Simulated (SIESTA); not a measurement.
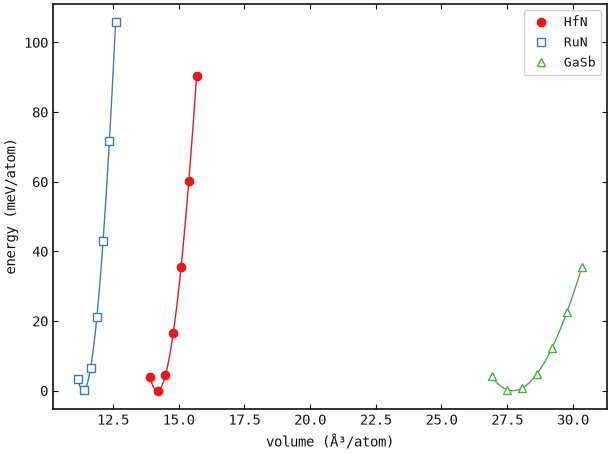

The picture above shows the energy against volume, with one curve for each compound, for GaSb, HfN and RuN (all in space group F-43m (No. 216)).

Calculation (SIESTA 5.4.2): DFT in numerical atomic orbitals with pseudopotentials, no spin polarisation; energies at scaled volumes of the given cell, shape and fractions fixed, counted from the fit's minimum, third-order Birch-Murnaghan fit. Level: LDA.

| setting | value |
| --- | --- |
| occupations | Fermi–Dirac |
| smearing width | 0.05 eV |
| potentials | PseudoDojo 0.4 standard, converted to PSML, two zetas on semicore shells |

Settings that differ: HfN: k mesh 9×9×9; RuN: k mesh 10×10×10; GaSb: k mesh 8×8×8.

The numbers behind the figure:

HfN:
```json
{"volume (Å³/atom)": "13.91", "energy (meV/atom)": "3.97"}
{"volume (Å³/atom)": "14.20", "energy (meV/atom)": "0.03"}
{"volume (Å³/atom)": "14.50", "energy (meV/atom)": "4.49"}
{"volume (Å³/atom)": "14.79", "energy (meV/atom)": "16.59"}
{"volume (Å³/atom)": "15.09", "energy (meV/atom)": "35.39"}
{"volume (Å³/atom)": "15.38", "energy (meV/atom)": "60.21"}
{"volume (Å³/atom)": "15.68", "energy (meV/atom)": "90.40"}
```

RuN:
```json
{"volume (Å³/atom)": "11.17", "energy (meV/atom)": "3"}
{"volume (Å³/atom)": "11.41", "energy (meV/atom)": "0"}
{"volume (Å³/atom)": "11.65", "energy (meV/atom)": "6"}
{"volume (Å³/atom)": "11.89", "energy (meV/atom)": "21"}
{"volume (Å³/atom)": "12.12", "energy (meV/atom)": "43"}
{"volume (Å³/atom)": "12.36", "energy (meV/atom)": "72"}
{"volume (Å³/atom)": "12.60", "energy (meV/atom)": "106"}
```

GaSb:
```json
{"volume (Å³/atom)": "26.91", "energy (meV/atom)": "4.14"}
{"volume (Å³/atom)": "27.48", "energy (meV/atom)": "0.31"}
{"volume (Å³/atom)": "28.05", "energy (meV/atom)": "0.70"}
{"volume (Å³/atom)": "28.62", "energy (meV/atom)": "4.76"}
{"volume (Å³/atom)": "29.20", "energy (meV/atom)": "12.13"}
{"volume (Å³/atom)": "29.77", "energy (meV/atom)": "22.47"}
{"volume (Å³/atom)": "30.34", "energy (meV/atom)": "35.49"}
```

Keep in mind: mulliken charges of long orbitals; short basis over semicore shells (HfN).

Time and hardware: 3 timed runs behind this (LDA equation of state; inputs of 2 atoms) took 4.4 to 9.6 min of wall time each, on one thread of Intel Xeon 6975P-C (Granite Rapids) or Intel Xeon Platinum 8375C (Ice Lake). The hosts were shared with other jobs.
